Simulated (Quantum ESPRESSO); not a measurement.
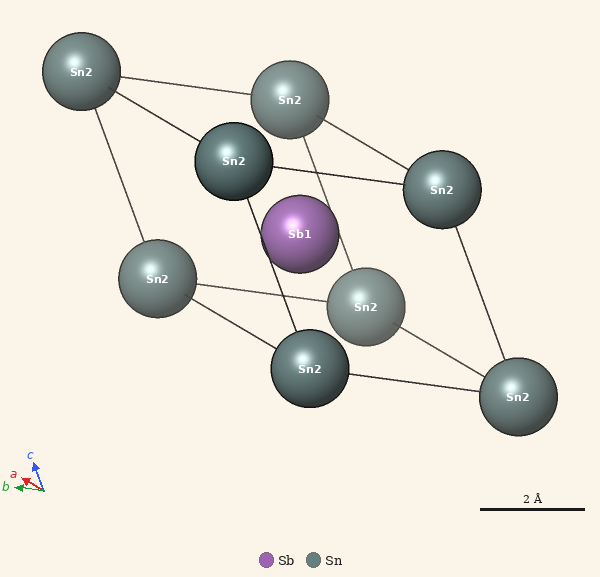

Figure 1. The structure as given in the input (spheres-only view of the reduced cell, seen at an oblique angle; atoms are numbered from 1 in the order of the input).

Run report: SnSb, band-structure run

- system: SnSb (R-3m, 2 atoms in the cell)
- method: Kohn-Sham DFT of a periodic cell, r2SCAN, SG15 PBE 1.2, no spin polarisation (Quantum ESPRESSO 7.5)

The structure derives from an entry of the Crystallography Open Database.

**Output**
```
This program is part of the open-source Quantum ESPRESSO suite
     for quantum simulation of materials; please cite
         "P. Giannozzi et al., J. Phys.:Condens. Matter 21 395502 (2009);
         "P. Giannozzi et al., J. Phys.:Condens. Matter 29 465901 (2017);
         "P. Giannozzi et al., J. Chem. Phys. 152 154105 (2020);
          URL
     in publications or presentations arising from this work. More details at

     IMPORTANT: XC functional enforced from input :
     Exchange-correlation= R2SCAN
                           (   0   0   0   0   0 497 498)
     Any further DFT definition will be discarded
     Please, verify this is what you really want

     K-points division:     npool     =       2
     Subspace diagonalization in iterative solution of the eigenvalue problem:
     a serial algorithm will be used

     G-vector sticks info
     --------------------
     sticks:   dense  smooth     PW     G-vecs:    dense   smooth      PW
     Sum        1291    1291    379                30665    30665    4987

     Using Slab Decomposition

     bravais-lattice index     =            0
     lattice parameter (alat)  =       8.0000  a.u.
     unit-cell volume          =     387.4061 (a.u.)^3
     number of atoms/cell      =            2
     number of atomic types    =            2
     number of electrons       =        29.00
     number of Kohn-Sham states=           22
     kinetic-energy cutoff     =      70.0000  Ry
     charge density cutoff     =     280.0000  Ry
     scf convergence threshold =      1.0E-08
     mixing beta               =       0.5000
     number of iterations used =            8  plain     mixing
     Exchange-correlation= R2SCAN
                           (   0   0   0   0   0 497 498)

     celldm(1)=   8.000000  celldm(2)=   0.000000  celldm(3)=   0.000000
     celldm(4)=   0.000000  celldm(5)=   0.000000  celldm(6)=   0.000000

     crystal axes: (cart. coord. in units of alat)
               a(1) = (   0.508670   0.293681   0.844175 )
               a(2) = (  -0.508670   0.293681   0.844175 )
               a(3) = (   0.000000  -0.587362   0.844175 )

     reciprocal axes: (cart. coord. in units 2 pi/alat)
               b(1) = (  0.982955  0.567509  0.394863 )
               b(2) = ( -0.982955  0.567509  0.394863 )
               b(3) = (  0.000000 -1.135018  0.394863 )

     PseudoPot. # 1 for Sb read from file:
     Sb_ONCV_PBE-1.2.upf
     Pseudo is Norm-conserving, Zval = 15.0
     Generated using ONCVPSP code by D. R. Hamann
     Using radial grid of  602 points,  6 beta functions with:
                l(1) =   0
                l(2) =   0
                l(3) =   1
                l(4) =   1
                l(5) =   2
                l(6) =   2

     PseudoPot. # 2 for Sn read from file:
     Sn_ONCV_PBE-1.2.upf
     Pseudo is Norm-conserving, Zval = 14.0
     Generated using ONCVPSP code by D. R. Hamann
     Using radial grid of  602 points,  6 beta functions with:
                l(1) =   0
                l(2) =   0
                l(3) =   1
                l(4) =   1
                l(5) =   2
                l(6) =   2

     atomic species   valence    mass     pseudopotential
     Sb               15.00   121.76000     Sb( 1.00)
     Sn               14.00   118.71000     Sn( 1.00)

     No symmetry found

   Cartesian axes

     site n.     atom                  positions (alat units)
         1        Sb     tau(   1) = (   0.0000000   0.0000000   1.2662632  )
         2        Sn     tau(   2) = (   0.0000000   0.0000000   0.0000000  )

     number of k points=   112  Fermi-Dirac smearing, width (Ry)=  0.0037

     Number of k-points >= 100: set verbosity='high' to print them.

     Dense  grid:    30665 G-vectors     FFT dimensions: (  45,  45,  45)

     WARNING: libxc functional with ID  497 depends
      on external parameters: check the user_guide of
      QE if you need to modify them or to check their
      default values.

     WARNING: libxc functional with ID  498 depends
      on external parameters: check the user_guide of
      QE if you need to modify them or to check their
      default values.

     Initial potential from superposition of free atoms

     starting charge      28.8535, renormalised to      29.0000
     Starting wfcs are random

     Self-consistent Calculation

     iteration #  1     ecut=    70.00 Ry     beta= 0.50
     Davidson diagonalization with overlap
     ethr =  1.00E-02,  avg # of iterations =  8.6

     total energy              =    -260.10158880 Ry
     estimated scf accuracy    <      27.63716419 Ry

     iteration #  2     ecut=    70.00 Ry     beta= 0.50
     Davidson diagonalization with overlap
     ethr =  1.00E-02,  avg # of iterations =  1.0

     total energy              =    -260.28984421 Ry
     estimated scf accuracy    <       8.48086526 Ry

     iteration #  3     ecut=    70.00 Ry     beta= 0.50
     Davidson diagonalization with overlap
     ethr =  1.00E-02,  avg # of iterations =  1.0

     total energy              =    -260.29967101 Ry
     estimated scf accuracy    <       0.07889959 Ry

     iteration #  4     ecut=    70.00 Ry     beta= 0.50
     Davidson diagonalization with overlap
     ethr =  2.72E-04,  avg # of iterations =  2.3

     total energy              =    -260.30029476 Ry
     estimated scf accuracy    <       0.00128206 Ry

     iteration #  5     ecut=    70.00 Ry     beta= 0.50
     Davidson diagonalization with overlap
     ethr =  4.42E-06,  avg # of iterations =  8.2

     total energy              =    -260.30039772 Ry
     estimated scf accuracy    <       0.00000939 Ry

     iteration #  6     ecut=    70.00 Ry     beta= 0.50
     Davidson diagonalization with overlap
     ethr =  3.24E-08,  avg # of iterations =  2.2

     total energy              =    -260.30039947 Ry
     estimated scf accuracy    <       0.00000464 Ry

     iteration #  7     ecut=    70.00 Ry     beta= 0.50
     Davidson diagonalization with overlap
     ethr =  1.60E-08,  avg # of iterations =  1.7

     total energy              =    -260.30039975 Ry
     estimated scf accuracy    <       0.00000345 Ry

     iteration #  8     ecut=    70.00 Ry     beta= 0.50
     Davidson diagonalization with overlap
     ethr =  1.19E-08,  avg # of iterations =  1.0

     total energy              =    -260.30039981 Ry
     estimated scf accuracy    <       0.00000007 Ry

     iteration #  9     ecut=    70.00 Ry     beta= 0.50
     Davidson diagonalization with overlap
     ethr =  2.58E-10,  avg # of iterations =  1.1

     End of self-consistent calculation

     Number of k-points >= 100: set verbosity='high' to print the bands.

     the Fermi energy is    11.7464 ev

!    total energy              =    -260.30039982 Ry
     estimated scf accuracy    <          4.2E-09 Ry
     smearing contrib. (-TS)   =      -0.00066249 Ry
     internal energy E=F+TS    =    -260.29973732 Ry

     The total energy is F=E-TS. E is the sum of the following terms:
     one-electron contribution =     -75.29948896 Ry
     hartree contribution      =      50.62443888 Ry
     xc contribution           =     -29.26791177 Ry
     ewald contribution        =    -206.35677547 Ry

     convergence has been achieved in   9 iterations

     Forces acting on atoms (cartesian axes, Ry/au):

     atom    1 type  1   force =     0.00000438    0.00000117   -0.00000297
     atom    2 type  2   force =    -0.00000438   -0.00000117    0.00000297

     Total force =     0.000008     Total SCF correction =     0.000005
     SCF correction compared to forces is large: reduce conv_thr to get better values

     Computing stress (Cartesian axis) and pressure

          total   stress  (Ry/bohr**3)                   (kbar)     P=      -11.74
  -0.00006431  -0.00000000   0.00000000           -9.46       -0.00        0.00
  -0.00000000  -0.00006431   0.00000000           -0.00       -9.46        0.00
   0.00000000   0.00000000  -0.00011077            0.00        0.00      -16.29

=------------------------------------------------------------------------------=
   JOB DONE.
=------------------------------------------------------------------------------=
```

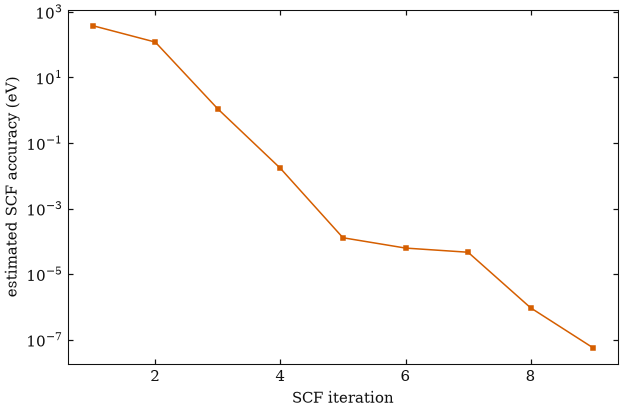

Figure 2. Convergence of the self-consistent field: estimated SCF accuracy against the iteration. The field takes 9 iterations in all.

The run was set up as follows.

**The input**
```
&CONTROL
  calculation = 'scf'
  prefix = 'pwscf'
  outdir = './tmp'
  pseudo_dir = './pseudo'
  tprnfor = .true.
  tstress = .true.
  disk_io = 'low'
/
&SYSTEM
  ibrav = 0
  celldm(1) = 8
  nat = 2
  ntyp = 2
  ecutwfc = 70
  nbnd = 22
  input_dft = 'r2scan'
  occupations = 'smearing'
  smearing = 'fd'
  degauss = 0.00367493
  nosym = .true.
/
&ELECTRONS
  conv_thr = 1d-08
  electron_maxstep = 120
  mixing_beta = 0.5
/
ATOMIC_SPECIES
Sb   121.7600 Sb_ONCV_PBE-1.2.upf
Sn   118.7100 Sn_ONCV_PBE-1.2.upf
CELL_PARAMETERS alat
  0.5086704976924   0.2936810487782   0.8441754768459
 -0.5086704976924   0.2936810487782   0.8441754768459
  0.0000000000000  -0.5873620975327   0.8441754768459
ATOMIC_POSITIONS crystal
Sb     0.5000000000    0.5000000000    0.5000000000
Sn     0.0000000000    0.0000000000    0.0000000000
K_POINTS automatic
6 6 6 0 0 0
```

**File bands.in**
```
&CONTROL
  calculation = 'bands'
  prefix = 'pwscf'
  outdir = './tmp'
  pseudo_dir = './pseudo'
  disk_io = 'low'
  verbosity = 'high'
/
&SYSTEM
  ibrav = 0
  celldm(1) = 8
  nat = 2
  ntyp = 2
  ecutwfc = 70
  nbnd = 22
  input_dft = 'r2scan'
  occupations = 'smearing'
  smearing = 'fd'
  degauss = 0.00367493
  nosym = .true.
/
&ELECTRONS
  conv_thr = 1d-08
  electron_maxstep = 120
  mixing_beta = 0.5
  diago_full_acc = .true.
  startingwfc = 'random'
/
ATOMIC_SPECIES
Sb   121.7600 Sb_ONCV_PBE-1.2.upf
Sn   118.7100 Sn_ONCV_PBE-1.2.upf
CELL_PARAMETERS alat
  0.5086704976924   0.2936810487782   0.8441754768459
 -0.5086704976924   0.2936810487782   0.8441754768459
  0.0000000000000  -0.5873620975327   0.8441754768459
ATOMIC_POSITIONS crystal
Sb     0.5000000000    0.5000000000    0.5000000000
Sn     0.0000000000    0.0000000000    0.0000000000
K_POINTS crystal
60
 0.0000000000  0.0000000000  0.0000000000 1
 0.0714285714  0.0000000000  0.0000000000 1
 0.1428571429  0.0000000000  0.0000000000 1
 0.2142857143  0.0000000000  0.0000000000 1
 0.2857142857  0.0000000000  0.0000000000 1
 0.3571428571  0.0000000000  0.0000000000 1
 0.4285714286  0.0000000000  0.0000000000 1
 0.5000000000  0.0000000000  0.0000000000 1
 0.5000000000  0.0412253496 -0.0412253496 1
 0.5000000000  0.0824506992 -0.0824506992 1
 0.5000000000  0.1236760487 -0.1236760487 1
 0.5000000000  0.1649013983 -0.1649013983 1
 0.5000000000  0.2061267479 -0.2061267479 1
 0.5000000000  0.2473520975 -0.2473520975 1
 0.7526479025  0.5000000000  0.2473520975 1
 0.7105399188  0.5000000000  0.2894600812 1
 0.6684319350  0.5000000000  0.3315680650 1
 0.6263239513  0.5000000000  0.3736760487 1
 0.5842159675  0.5000000000  0.4157840325 1
 0.5421079838  0.5000000000  0.4578920162 1
 0.5000000000  0.5000000000  0.5000000000 1
 0.4375000000  0.4375000000  0.4375000000 1
 0.3750000000  0.3750000000  0.3750000000 1
 0.3125000000  0.3125000000  0.3125000000 1
 0.2500000000  0.2500000000  0.2500000000 1
 0.1875000000  0.1875000000  0.1875000000 1
 0.1250000000  0.1250000000  0.1250000000 1
 0.0625000000  0.0625000000  0.0625000000 1
 0.0000000000  0.0000000000  0.0000000000 1
 0.0373676049  0.0000000000 -0.0373676049 1
 0.0747352097  0.0000000000 -0.0747352097 1
 0.1121028146  0.0000000000 -0.1121028146 1
 0.1494704195  0.0000000000 -0.1494704195 1
 0.1868380244  0.0000000000 -0.1868380244 1
 0.2242056292  0.0000000000 -0.2242056292 1
 0.2615732341  0.0000000000 -0.2615732341 1
 0.2989408390  0.0000000000 -0.2989408390 1
 0.3363084439  0.0000000000 -0.3363084439 1
 0.3736760487  0.0000000000 -0.3736760487 1
 0.6263239513  0.3736760487  0.0000000000 1
 0.5842159675  0.4157840325  0.0000000000 1
 0.5421079838  0.4578920162  0.0000000000 1
 0.5000000000  0.5000000000  0.0000000000 1
 0.5421079838  0.5421079838  0.0824506992 1
 0.5842159675  0.5842159675  0.1649013983 1
 0.6263239513  0.6263239513  0.2473520975 1
 0.6082776725  0.6082776725  0.2834446550 1
 0.5902313938  0.5902313938  0.3195372125 1
 0.5721851150  0.5721851150  0.3556297700 1
 0.5541388363  0.5541388363  0.3917223275 1
 0.5360925575  0.5360925575  0.4278148850 1
 0.5180462788  0.5180462788  0.4639074425 1
 0.5000000000  0.5000000000  0.5000000000 1
 0.5000000000  0.0000000000  0.0000000000 1
 0.5421079838  0.0622793415  0.0622793415 1
 0.5842159675  0.1245586829  0.1245586829 1
 0.6263239513  0.1868380244  0.1868380244 1
 0.6684319350  0.2491173658  0.2491173658 1
 0.7105399188  0.3113967073  0.3113967073 1
 0.7526479025  0.3736760487  0.3736760487 1
```

Launched with:
```bash
OMP_NUM_THREADS=1 mpirun -n 2 pw.x -nk 2 -in pw.in > pw.out
OMP_NUM_THREADS=1 mpirun -n 2 pw.x -nk 2 -in bands.in > bands.out
```

**Summary**

| quantity | value |
| --- | --- |
| outcome | converged |
| space group (tolerance 0.01 Å) | R-3m (166) |
| electrons treated | 29 |
| free energy | −3541.5674 eV |
| Fermi energy of the self-consistent step | 11.746 eV |
| gap on the k-point mesh | none (metallic) |
| pressure | −1.17 GPa |
| largest force (length of the vector) | under 0.001 eV/Å |
| hardware | 2 threads of Arm Neoverse V1, 24 GiB of memory available, shared host |
| wall time | 7.1 min (CPU time 14 min) |
| peak memory | 0.32 GiB |

Further notes kept with the run: potentials made for another functional. Notes on the run: SCF correction compared to forces is large. Points of doubt noted for this run: coarse mesh; potentials made for another functional.
